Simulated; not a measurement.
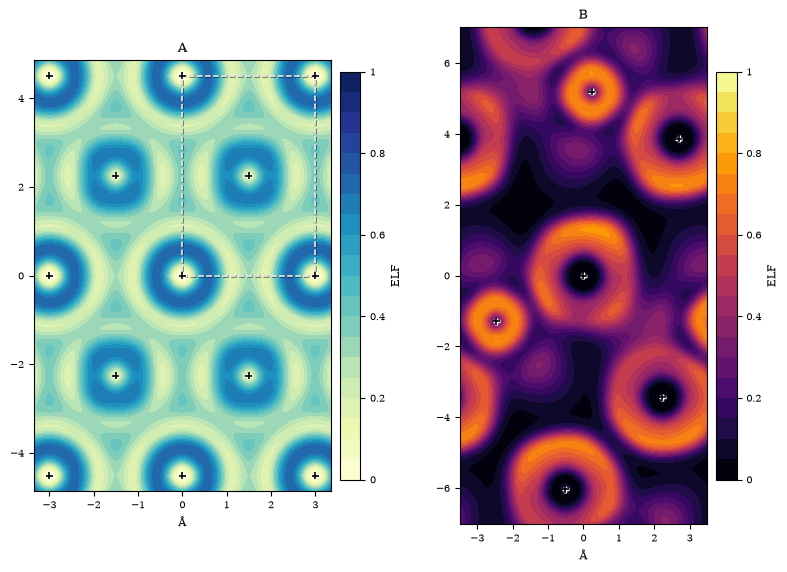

The ELF of 2 systems, each on a plane through atoms (crosses mark nuclei in the plane).

The calculation used DFT LDA, scalar-relativistic, plane waves, PAW.

System 1: Te2Mo, the (010) plane of the conventional cell. Space group P2₁/m; a structure from a database of computed crystals, not necessarily the ambient phase; computed without spin polarisation.

```yaml
crystal:
  lattice:
    - [6.29308, 0.00000, -0.07716]
    - [0.00000, 3.43850, 0.00000]
    - [-0.72503, 0.00000, 13.35382]
  atoms:
    - { symbol: Te, position: [0.41282, 0.75000, 0.89524] }
    - { symbol: Te, position: [0.58718, 0.25000, 0.10476] }
    - { symbol: Te, position: [0.90507, 0.25000, 0.84705] }
    - { symbol: Te, position: [0.09493, 0.75000, 0.15295] }
    - { symbol: Te, position: [0.44273, 0.25000, 0.65238] }
    - { symbol: Te, position: [0.55727, 0.75000, 0.34762] }
    - { symbol: Te, position: [0.94447, 0.75000, 0.60510] }
    - { symbol: Te, position: [0.05553, 0.25000, 0.39490] }
    - { symbol: Mo, position: [0.81811, 0.75000, 0.99215] }
    - { symbol: Mo, position: [0.18188, 0.25000, 0.00785] }
    - { symbol: Mo, position: [0.68025, 0.25000, 0.49347] }
    - { symbol: Mo, position: [0.31976, 0.75000, 0.50653] }
```

System 2: TaRu, the (011̄) plane of the conventional cell. Space group P4/mmm; computed without spin polarisation.

```xyz
2
Lattice="3.0019 0.0000 0.0000 0.0000 3.0019 0.0000 0.0000 0.0000 3.3670" Properties=species:S:1:pos:R:3 pbc="T T T"
Ta    1.5010    1.5010    1.6835
Ru    0.0000    0.0000    0.0000
```

> Which map belongs to which system?

Panel A is system 2, TaRu: the plane holds Ta and Ru. Ta–Ru (2.71 Å): the ELF is about 0.30 at the midpoint; no localised pair shows between them. Panel B is system 1, Te2Mo: the plane holds Te and Mo. Te–Mo (2.78 Å): the ELF peaks at about 0.70 between the atoms.

One of the runs behind this, the LDA cell relaxation (2 atoms in its input), took 27 s of wall time on one thread of Arm Neoverse V2, with a peak memory of 0.41 GiB. Launch command: `dft run input.yaml --threads 1 --pin off --max-ram 3072MiB --backend cpu --events-out ev --progress --plain --runs-dir out`. The host was shared with other jobs. The program was a development build.
